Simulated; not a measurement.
# Calculations on MnHg

**1. Vibrations**

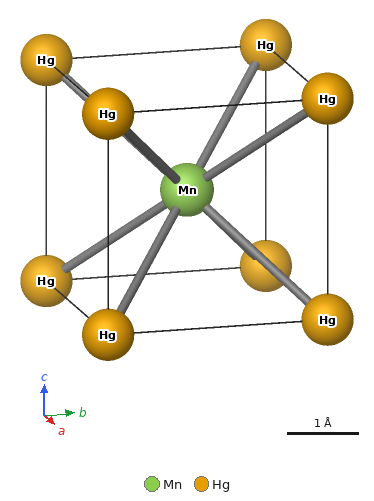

Lattice vibrations of solid MnHg, space group Pm-3m (No. 221), at the zone centre. Style: ball-and-stick. Shown: the cell of the calculation, slightly off an axis.

Computed with DFT PBEsol, scalar-relativistic, plane waves, PAW. Settings: plane-wave cutoff 420 eV; k-point mesh 12 × 12 × 12; occupations gaussian; smearing width 0.2 eV; collinear spin.

The frequencies depend somewhat on the k-mesh and the smearing.

### List the optical modes.

The calculation's cell holds 2 atoms, so there are 3 optical modes, in 1 level. The optical modes span T₁u. No level is unstable.

```csv
level,symmetry,frequency (cm⁻¹),activity
1,T₁u,158,infrared-active
```

In this calculation the crystal has no gap, so free carriers would screen its infrared response.

The modes drawn as arrows (one member of each degenerate set):

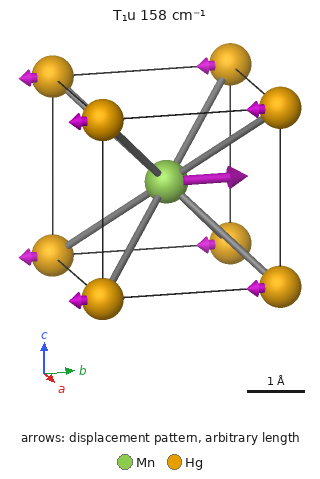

**2. One mode**

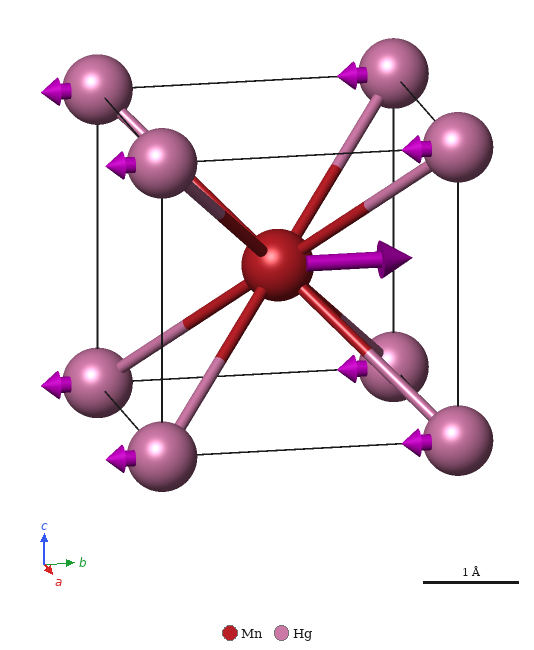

One vibrational mode of a crystal of MnHg relaxed at 5 GPa at the zone centre. The purple arrows give the relative displacements of the atoms. A ball-and-stick model of the cell of the calculation, seen slightly off an axis.

The calculation used DFT PBEsol, scalar-relativistic, plane waves, PAW. Settings: plane-wave cutoff 420 eV; k-point mesh 14 × 14 × 14; occupations gaussian; smearing width 0.2 eV; target pressure 5 GPa; collinear spin.

The frequencies depend somewhat on the k-mesh and the smearing.

> Describe the mode and give its frequency.

This is the T₁u mode (triply degenerate; one member of the set is drawn) at 5.29 THz, the only optical level, infrared-active by symmetry. The Mn sublattice moves against the Hg sublattice, along b; the kinetic energy is shared as Mn 79 %, Hg 21 %. In this calculation the crystal has no gap, so free carriers would screen its infrared response.

**3. One mode**

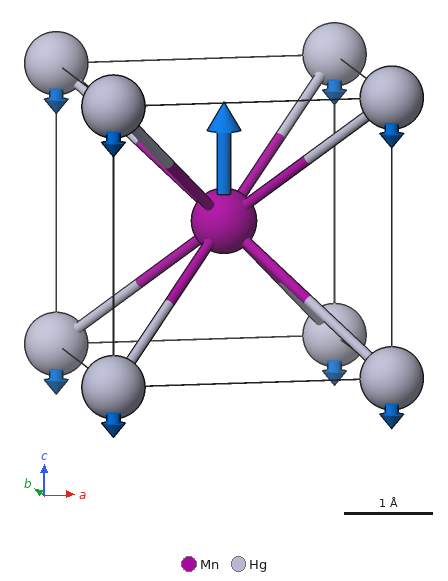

One vibrational mode of solid MnHg at 1.02 times its rest volume at the zone centre. Displacements are drawn as blue arrows; their common scale and sign are arbitrary. The picture is a ball-and-stick view of the cell of the calculation, seen slightly off an axis.

Computed with an electronic-structure code, DFT PBEsol, scalar-relativistic, plane waves, PAW. Settings: plane-wave cutoff 420 eV; k-point mesh 12 × 12 × 12; occupations gaussian; smearing width 0.2 eV; collinear spin.

The frequencies depend somewhat on the k-mesh and the smearing.

Give the symmetry, activity and frequency of this mode.

This is the T₁u mode (triply degenerate; one member of the set is drawn) at 18.7 meV, the only optical level, infrared-active by symmetry. The Mn sublattice moves against the Hg sublattice, along c; the kinetic energy is shared as Mn 79 %, Hg 21 %. In this calculation the crystal has no gap, so free carriers would screen its infrared response.

**4. Softest mode**

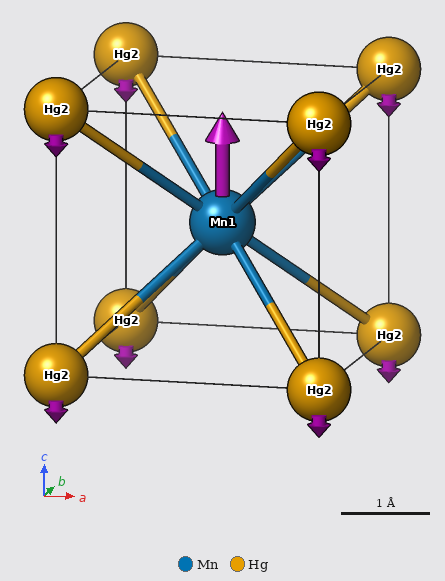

The lowest optical mode of crystalline MnHg relaxed at 15 GPa, space group Pm-3m (No. 221), at the zone centre. The purple arrows are the displacements of the atoms (eigenvector over the root of the mass), of arbitrary overall length and sign. A ball-and-stick model of the cell of the calculation, seen slightly off an axis.

Level of theory: DFT PBEsol, scalar-relativistic, plane waves, PAW. (plane-wave cutoff 420 eV; k-point mesh 14 × 14 × 14; occupations gaussian; smearing width 0.2 eV; target pressure 15 GPa; collinear spin)

The frequencies depend somewhat on the k-mesh and the smearing.

> Is this crystal at a minimum with respect to the drawn distortion?

Yes: this softest mode has a real frequency, and so have all others here. That speaks for this wave vector alone: the rest of the zone isn't judged here. This is the T₁u mode (triply degenerate; one member of the set is drawn) at 206 cm⁻¹, the only optical level, infrared-active by symmetry. The Mn sublattice moves against the Hg sublattice, along c; the kinetic energy is shared as Mn 79 %, Hg 21 %. In this calculation the crystal has no gap, so free carriers would screen its infrared response.

**5. Softest mode**

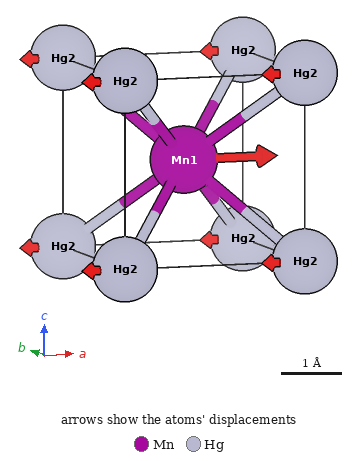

The lowest optical mode of crystalline MnHg at 0.98 times its rest volume, space group Pm-3m (No. 221), at the zone centre. The red arrows are the displacements of the atoms (eigenvector over the root of the mass), of arbitrary overall length and sign. The picture is a ball-and-stick view of the cell of the calculation, seen slightly off an axis.

Theory: DFT PBEsol, scalar-relativistic, plane waves, PAW. (plane-wave cutoff 420 eV; k-point mesh 12 × 12 × 12; occupations gaussian; smearing width 0.2 eV; collinear spin)

The frequencies depend somewhat on the k-mesh and the smearing.

Is this crystal at a minimum with respect to the drawn distortion?

Yes: this softest mode has a real frequency, and so have all others here. That speaks for this wave vector alone: the rest of the zone isn't judged here. This is the T₁u mode (triply degenerate; one member of the set is drawn) at 166 cm⁻¹, the only optical level, infrared-active by symmetry. The Mn sublattice moves against the Hg sublattice, along a; the kinetic energy is shared as Mn 79 %, Hg 21 %. In this calculation the crystal has no gap, so free carriers would screen its infrared response.

Time and hardware: 5 timed runs behind this (PBEsol phonon) took 3.5 to 5.6 min of wall time each (median 3.8 min), on one thread of Arm Neoverse V1 or Arm Neoverse V2. Launch command: `dft run input.yaml --threads 1 --pin off --max-ram 3072MiB --backend cpu --events-out ev --progress --plain --runs-dir out`. The hosts were shared, and the program was a development build.
